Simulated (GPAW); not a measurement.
# ZrPbO3 (Pm-3m) in GPAW: single point with PBEsol

Aim: the single point of ZrPbO3 with PBEsol.

Program: GPAW 26.7.0. These are calculated values, not measurements. Logs are shortened: lines on timing, memory, paths and dates and some standing lists are left out, and cuts for length are marked. The log counts tension as positive stress, the text compression.

## 1. The cell of the first run

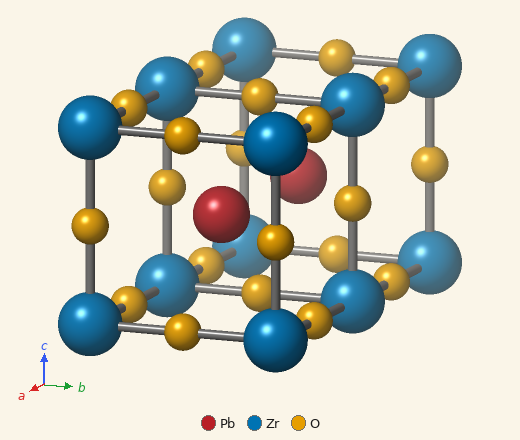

The structure, seen slightly off an axis (lead red, zirconium blue, oxygen amber).

The cell is a database's computed one.

## 2. Single point, PBEsol (the cell as VASP's run set it)

Input file run.py:

```python
from ase.dft.bandgap import bandgap
from ase.io import read, write
from ase.units import Bohr, GPa
from gpaw import GPAW, PW, setup_paths
from gpaw.elf import elf_from_dft_calculation

setup_paths.insert(0, '.')

atoms = read('POSCAR')

calc = GPAW(mode=PW(800),
            xc='PBEsol',
            kpts={'size': (6, 6, 6), 'gamma': True},
            occupations={'name': 'methfessel-paxton', 'order': 0, 'width': 0.05},
            nbands=38,
            convergence={'density': 1e-05, 'energy': 1e-05},
            maxiter=150,
            txt='gpaw.txt')
atoms.calc = calc
energy = atoms.get_potential_energy()
forces = atoms.get_forces()
stress = atoms.get_stress()
calc.write('gs.gpw')
write('result.traj', atoms)
print(f'Energy: {energy:.6f} eV')
print('Forces (eV/A):')
print(forces.round(4))
print('Stress (GPa):', (stress / GPa).round(3))
print('Fermi level:', round(calc.get_fermi_level(), 4), 'eV')
print(f'Gap: {bandgap(calc)[0]:.4f} eV, direct: {bandgap(calc, direct=True)[0]:.4f} eV')

# fields on the real-space grid
write('density.cube', atoms, data=calc.get_pseudo_density() * Bohr**3)
write('potential.cube', atoms, data=calc.get_electrostatic_potential())
write('elf.cube', atoms, data=elf_from_dft_calculation(calc).data)
```

Input file POSCAR:

```
ZrPbO3
1.0
    4.2089330000      0.0000000000      0.0000000000
    0.0000000000      4.2089330000      0.0000000000
    0.0000000000      0.0000000000      4.2089330000
Pb Zr O
1 1 3
Direct
    0.5000000000      0.5000000000      0.5000000000
    0.0000000000      0.0000000000      0.0000000000
    0.0000000000      0.5000000000      0.0000000000
    0.5000000000      0.0000000000      0.0000000000
    0.0000000000      0.0000000000      0.5000000000
```

Potentials or basis: PAW data sets generated in the run's folder for this functional, pw.

On the command line:

```bash
gpaw-setup -f PBEsol O Pb Zr
OMP_NUM_THREADS=1 python run.py
```

gpaw.txt:

```text
__  _  _
 | _ |_)|_||  |
 |__||  | ||/\| - 26.7.0

Input parameters:
  mode=PW(ecut=800.0),
  convergence={'density': 1e-05, 'energy': 1e-05},
  kpts=MonkhorstPack(size=(6, 6, 6), gamma=True),
  maxiter=150,
  nbands=38,
  occupations=Occupations(name='methfessel-paxton', order=0, width=0.05),
  xc=XC(name='PBEsol')

Diagonalizing LCAO Hamiltonian
Converting LCAO to pw mode
    .---------.
   /|         |
  / |         |
 *  |         |
 |  |  Pb     |
 |  .---------.
 O /         /
 |/         /
 Zr---O----*

Atoms  # Å, Bohr magnetons
|   | symbol |        x |        y |        z |    initial magnetic moments |
|---|--------|----------|----------|----------|-----------------------------|
| 0 |     Pb | 2.104467 | 2.104467 | 2.104467 | ( 0.0000,  0.0000,  0.0000) |
| 1 |     Zr | 0.000000 | 0.000000 | 0.000000 | ( 0.0000,  0.0000,  0.0000) |
| 2 |      O | 0.000000 | 2.104467 | 0.000000 | ( 0.0000,  0.0000,  0.0000) |
| 3 |      O | 2.104467 | 0.000000 | 0.000000 | ( 0.0000,  0.0000,  0.0000) |
| 4 |      O | 0.000000 | 0.000000 | 2.104467 | ( 0.0000,  0.0000,  0.0000) |

Unit cell  # Å
| periodic |        x |        y |        z |  lengths |    angles |
|----------|----------|----------|----------|----------|-----------|
|      yes | 4.208933 | 0.000000 | 0.000000 | 4.208933 | 90.000000 |
|      yes | 0.000000 | 4.208933 | 0.000000 | 4.208933 | 90.000000 |
|      yes | 0.000000 | 0.000000 | 4.208933 | 4.208933 | 90.000000 |

Number of symmetries: 48
Symmetry operations  # r_c * U_cc + t_c -> r_c
|    | kind |            matrix            |
|----|------|------------------------------|
|  0 |  E   |  1, 0, 0,  0, 1, 0,  0, 0, 1 |
|  1 |  σ   |  1, 0, 0,  0, 1, 0,  0, 0,-1 |
|  2 |  σ   |  1, 0, 0,  0, 0, 1,  0, 1, 0 |
|  3 |  C4  |  1, 0, 0,  0, 0, 1,  0,-1, 0 |
|  4 |  C4  |  1, 0, 0,  0, 0,-1,  0, 1, 0 |
|  5 |  σ   |  1, 0, 0,  0, 0,-1,  0,-1, 0 |
|  6 |  σ   |  1, 0, 0,  0,-1, 0,  0, 0, 1 |
|  7 |  C2  |  1, 0, 0,  0,-1, 0,  0, 0,-1 |
|  8 |  σ   |  0, 1, 0,  1, 0, 0,  0, 0, 1 |
|  9 |  C2  |  0, 1, 0,  1, 0, 0,  0, 0,-1 |
| 10 |  C3  |  0, 1, 0,  0, 0, 1,  1, 0, 0 |
| 11 |  S6  |  0, 1, 0,  0, 0, 1, -1, 0, 0 |
| 12 |  S6  |  0, 1, 0,  0, 0,-1,  1, 0, 0 |
| 13 |  C3  |  0, 1, 0,  0, 0,-1, -1, 0, 0 |
| 14 |  C4  |  0, 1, 0, -1, 0, 0,  0, 0, 1 |
| 15 |  S4  |  0, 1, 0, -1, 0, 0,  0, 0,-1 |
| 16 |  C3  |  0, 0, 1,  1, 0, 0,  0, 1, 0 |
| 17 |  S6  |  0, 0, 1,  1, 0, 0,  0,-1, 0 |
| 18 |  σ   |  0, 0, 1,  0, 1, 0,  1, 0, 0 |
| 19 |  C4  |  0, 0, 1,  0, 1, 0, -1, 0, 0 |
| 20 |  C2  |  0, 0, 1,  0,-1, 0,  1, 0, 0 |
| 21 |  S4  |  0, 0, 1,  0,-1, 0, -1, 0, 0 |
| 22 |  S6  |  0, 0, 1, -1, 0, 0,  0, 1, 0 |
| 23 |  C3  |  0, 0, 1, -1, 0, 0,  0,-1, 0 |
| 24 |  S6  |  0, 0,-1,  1, 0, 0,  0, 1, 0 |
| 25 |  C3  |  0, 0,-1,  1, 0, 0,  0,-1, 0 |
| 26 |  C4  |  0, 0,-1,  0, 1, 0,  1, 0, 0 |
| 27 |  σ   |  0, 0,-1,  0, 1, 0, -1, 0, 0 |
| 28 |  S4  |  0, 0,-1,  0,-1, 0,  1, 0, 0 |
| 29 |  C2  |  0, 0,-1,  0,-1, 0, -1, 0, 0 |
| 30 |  C3  |  0, 0,-1, -1, 0, 0,  0, 1, 0 |
| 31 |  S6  |  0, 0,-1, -1, 0, 0,  0,-1, 0 |
| 32 |  C4  |  0,-1, 0,  1, 0, 0,  0, 0, 1 |
| 33 |  S4  |  0,-1, 0,  1, 0, 0,  0, 0,-1 |
| 34 |  S6  |  0,-1, 0,  0, 0, 1,  1, 0, 0 |
| 35 |  C3  |  0,-1, 0,  0, 0, 1, -1, 0, 0 |
| 36 |  C3  |  0,-1, 0,  0, 0,-1,  1, 0, 0 |
| 37 |  S6  |  0,-1, 0,  0, 0,-1, -1, 0, 0 |
| 38 |  σ   |  0,-1, 0, -1, 0, 0,  0, 0, 1 |
| 39 |  C2  |  0,-1, 0, -1, 0, 0,  0, 0,-1 |
| 40 |  σ   | -1, 0, 0,  0, 1, 0,  0, 0, 1 |
| 41 |  C2  | -1, 0, 0,  0, 1, 0,  0, 0,-1 |
| 42 |  C2  | -1, 0, 0,  0, 0, 1,  0, 1, 0 |
| 43 |  S4  | -1, 0, 0,  0, 0, 1,  0,-1, 0 |
| 44 |  S4  | -1, 0, 0,  0, 0,-1,  0, 1, 0 |
| 45 |  C2  | -1, 0, 0,  0, 0,-1,  0,-1, 0 |
| 46 |  C2  | -1, 0, 0,  0,-1, 0,  0, 0, 1 |
| 47 |  i   | -1, 0, 0,  0,-1, 0,  0, 0,-1 |

BZ-sampling:
  Number of BZ points: 216
  Number of IBZ points: 20

  Monkhorst-Pack size: [6, 6, 6]
  Monkhorst-Pack shift: [0.08333333333333333, 0.08333333333333333, 0.08333333333333333]

K-points  # in reciprocal-cell coordinates
|     |                                coordinates |     weight |
|-----|--------------------------------------------|------------|
|   0 | (  0.00000000,   0.00000000,   0.00000000) | 0.00462963 |
|   1 | (  0.16666667,   0.00000000,   0.00000000) | 0.02777778 |
|   2 | (  0.16666667,   0.16666667,   0.00000000) | 0.05555556 |
|   3 | (  0.16666667,   0.16666667,   0.16666667) | 0.03703704 |
|   4 | (  0.33333333,   0.00000000,   0.00000000) | 0.02777778 |
|   5 | (  0.33333333,   0.16666667,   0.00000000) | 0.11111111 |
|   6 | (  0.33333333,   0.16666667,   0.16666667) | 0.11111111 |
|   7 | (  0.33333333,   0.33333333,   0.00000000) | 0.05555556 |
|   8 | (  0.33333333,   0.33333333,   0.16666667) | 0.11111111 |
|   9 | (  0.33333333,   0.33333333,   0.33333333) | 0.03703704 |
| ... |                                            |            |
|  19 | (  0.50000000,   0.50000000,   0.50000000) | 0.00462963 |

Plane wave coefficients: 3887
Cutoff: 800.0 eV

Spin-components: 1 (collinear spins)
Bands:           38
Projectors:      27
Spin-degeneracy: 2
Datatype:        complex128

Parallelization:
  kpt:    1
  domain: 1
  band:   1

Density:
  Valence electrons: 44.0
  Components: 1
  Grid points: [28 28 28]
  Charge: 0.0  # |e|

Potential:
  Grid points: [28 28 28]

species:
  Pb:
    name:    Lead
    Z:       82.0
    valence: 14
    core:    68
    charge:  0.0  # [|e|]
    compensation charges:
      type: gauss
      rc: 0.38  # [Å]
      lmax: 2
    cutoffs:
      filter: 2.36  # [Å]
      core: 2.43  # [Å]
    projectors
    | kind |    occ | energy [eV] | rcut [Å] |
    |------|--------|-------------|----------|
    |   6s |  2.000 |     -12.024 |    1.259 |
    |   6p |  2.000 |      -3.525 |    1.275 |
    |   5d | 10.000 |     -21.194 |    1.217 |
    |    s |        |      15.187 |    1.259 |
    |    p |        |      23.686 |    1.275 |
    |    d |        |       6.017 |    1.217 |

    Using partial waves for Pb as LCAO basis

  Zr:
    name:    Zirconium
    Z:       40.0
    valence: 12
    core:    28
    charge:  0.0  # [|e|]
    compensation charges:
      type: gauss
      rc: 0.40  # [Å]
      lmax: 2
    cutoffs:
      filter: 2.39  # [Å]
      core: 1.59  # [Å]
    projectors
    | kind |    occ | energy [eV] | rcut [Å] |
    |------|--------|-------------|----------|
    |   4s |  2.000 |     -54.429 |    1.323 |
    |   5s |  2.000 |      -4.463 |    1.323 |
    |   4p |  6.000 |     -32.434 |    1.334 |
    |   5p |  0.000 |      -1.454 |    1.334 |
    |   4d |  2.000 |      -3.613 |    1.244 |
    |    d |        |      23.598 |    1.244 |

    Using partial waves for Zr as LCAO basis

  O:
    name:    Oxygen
    Z:       8.0
    valence: 6
    core:    2
    charge:  0.0  # [|e|]
    compensation charges:
      type: gauss
      rc: 0.21  # [Å]
      lmax: 2
    cutoffs:
      filter: 1.17  # [Å]
      core: 0.83  # [Å]
    projectors
    | kind |    occ | energy [eV] | rcut [Å] |
    |------|--------|-------------|----------|
    |   2s |  2.000 |     -23.808 |    0.688 |
    |   2p |  4.000 |      -8.972 |    0.598 |
    |    s |        |       3.404 |    0.688 |
    |    p |        |      18.239 |    0.598 |
    |    d |        |       0.000 |    0.619 |

    Using partial waves for O as LCAO basis

Reference energy: -671062.745950  # eV

eigensolver:
  PPCG
  Converge bands: occupied
  niter=2

density mixing:
  MSR1-Mixer
  Pratt-step length: 0.05
  Maximum mixing coefficient: 0.75
  Old densities: 10
  SVD Regularization: 0.005
  Good broyden scale: 1.0
  Trust region scale: 1.0
  Backstep threshold: 4.0
  History deletion threshold: 6.0
  Fourier metric: weight=20.0, sigma=0.015

occupation numbers:
  Methfessel-Paxton:
    width: 0.0500  # eV
    order: 0

poisson solver:
  ecut: 6400.0  # eV

xc functional:
  name: PBEsol with 2 nearest neighbor stencil

convergence criteria:
- Maximum integral of absolute [dens]ity change: 1e-05 electrons / valence electron
- Maximum [total energy] change in last 3 cyles: 1e-05 eV / valence electron
- Maximum integral of absolute [eigenst]ate change: 4e-08 eV^2 / valence electron
maximum number of iterations: 150

SCF iterations
|iter     | |      energy | eigst |  dens |
|---------|-|-------------|-------|-------|
|iter:   1| |  -47.209312 | +0.31 |       |
|iter:   2| |  -45.367124 | -1.25 | -0.87 |
|iter:   3| |  -40.942209 | -0.68 | -0.93 |
|iter:   4| |  -40.863970 | -2.33 | -1.48 |
|iter:   5| |  -40.838818 | -3.03 | -1.71 |
|iter:   6| |  -40.839214 | -4.33 | -2.47 |
|iter:   7| |  -40.839306 | -5.30 | -2.92 |
|iter:   8| |  -40.839303c| -6.54 | -3.88 |
|iter:   9| |  -40.839303c| -7.83c| -4.40 |
|iter:  10| |  -40.839303c| -8.56c| -5.17c|

Converged in 10 steps
Energy contributions relative to reference atoms: (reference = -671062.745950)

Energy contributions:
  Kinetic:          32.393048
  Coulomb:         -40.352974
  Zero:              0.753813
  External:          0.000000
  Xc:              -33.633189
  Entropy:          -0.000000
  Spinorbit:         0.000000
  ----------------------------
  Free energy:     -40.839303
  Extrapolated:    -40.839303

dipole moment: (-39.029712, -39.029712, -39.029712)  # |e|*Ang

Fermi level: 6.047
Eigenvalues  # (at kpt = [0.000, 0.000, 0.000])
| band index |      eig [eV] | occ [0-2] |
|------------|---------------|-----------|
|          0 |       -41.424 |     2.000 |
|        ... |               |           |
|         14 |         3.159 |     2.000 |
|         15 |         3.159 |     2.000 |
|         16 |         4.681 |     2.000 |
|         17 |         4.681 |     2.000 |
|         18 |         4.681 |     2.000 |
|         19 |         5.174 |     2.000 |
[... 8 lines left out ...]
|         28 |        12.776 |     0.000 |
|         29 |        12.776 |     0.000 |
|        ... |               |           |
|         37 |        22.948 |     0.000 |

Gap: 2.180 eV
Transition (v -> c):
  (s=0, k=16, n=21, [0.50, 0.50, 0.00]) -> (s=0, k=10, n=22, [0.50, 0.00, 0.00])
Direct/indirect transitions are different
Direct gap: 2.298 eV
Transition at: (s=0, k=10, n=21, [0.50, 0.00, 0.00])

Forces  # eV/Ang
|        x |        y |        z |
|----------|----------|----------|
|  0.00000 |  0.00000 |  0.00000 |  # Pb   0
|  0.00000 |  0.00000 |  0.00000 |  # Zr   1
|  0.00000 | -0.00000 |  0.00000 |  # O    2
| -0.00000 |  0.00000 |  0.00000 |  # O    3
| -0.00000 |  0.00000 | -0.00000 |  # O    4

Stress tensor  # eV/Ang^3
|        x |        y |        z |
|----------|----------|----------|
| 0.052078 | 0.000000 | 0.000000 |
| 0.000000 | 0.052078 | 0.000000 |
| 0.000000 | 0.000000 | 0.052078 |

# Writing to gs.gpw (mode='')
```

Run time: 71 s. Hardware: 1 thread of Intel Xeon Platinum 8375C at 2.90GHz (Ice Lake), shared host; peak memory 0.24 GiB.

Results:

```
Free energy            : -40.8393 eV
Pressure               : -8.3 GPa
Band gap on the k mesh : 2.18 eV, indirect (least direct gap 2.30 eV)
```

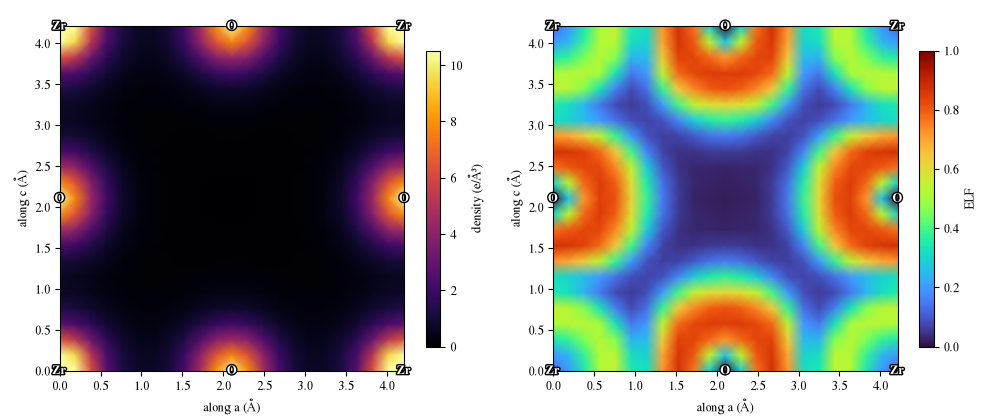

Density (left) and ELF (right) in the ac plane at y = 0.000 (fractional), which holds Zr and O. Only atoms in the plane are labelled; the density scale stops at 10.52 e/Å³. Both are smooth pseudo-fields of the valence electrons: close to the nuclei they are not physical.

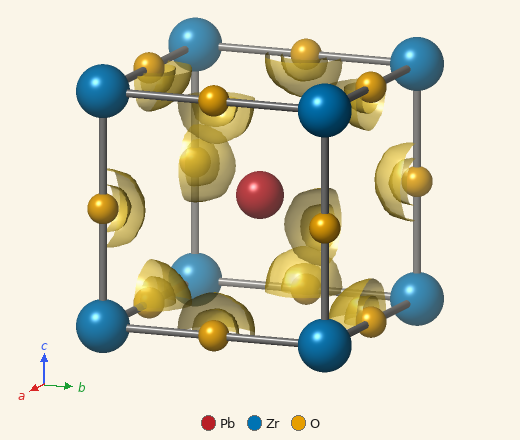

Surface of ELF = 0.81, just under the lower of the main maxima, in one cell; it is cut at the cell's faces.

The highest ELF values outside the cores: 0.87 in the shell around O, 0.6 Å from O.

Caveat: spin-orbit coupling is left out, which moves the levels of the heavy elements. A k mesh can miss the band edges.
